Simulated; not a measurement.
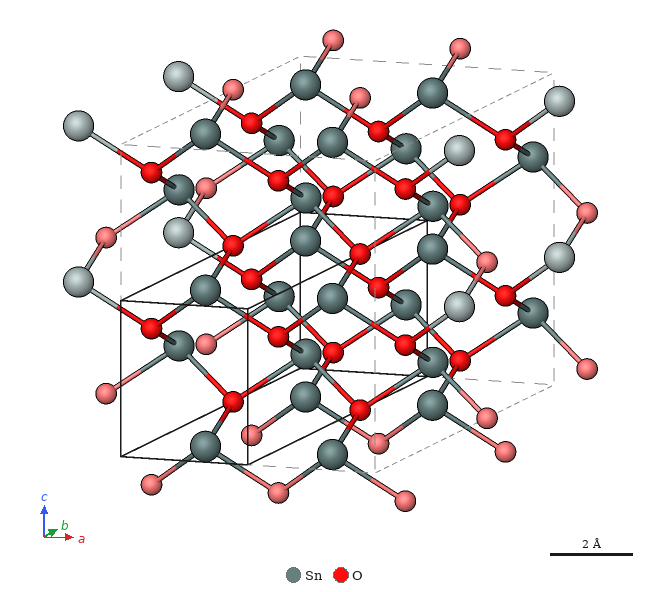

We look at a ball-and-stick model of the crystal slightly off an axis. One conventional unit cell is drawn solid; the view covers 2×1×2 cells. Bonds that leave the box are completed with the atoms at their other ends, in fainter colours. Cell: a = 3.316 Å, b = 12.910 Å, c = 3.894 Å, α = 90.00°, β = 90.00°, γ = 90.00°.

What is this?

- The material is SnO.
- The atoms follow space group Pmn2_1 (No. 31); the Bravais lattice is primitive orthorhombic.
- With Z = 4, the cell contains 4 Sn, 4 O.
- Each Sn atom is coordinated by three O in a trigonal pyramidal arrangement at about 2.1 Å. O is linked to three Sn at about 2.1 Å.
- The bonds build SnO layers parallel to (010).

The structure comes from a structure listed in the Materials Project. The cell was then strained or its atoms displaced on purpose. It was run through an electronic-structure code as a DFT input.

The PBEsol single point behind this (8 atoms in its input) took 27 s on 2 threads of Intel Xeon at 2.5 GHz (Skylake/Cascade Lake), with a peak memory of 0.55 GiB. The host was shared with other jobs. The program was a development build.
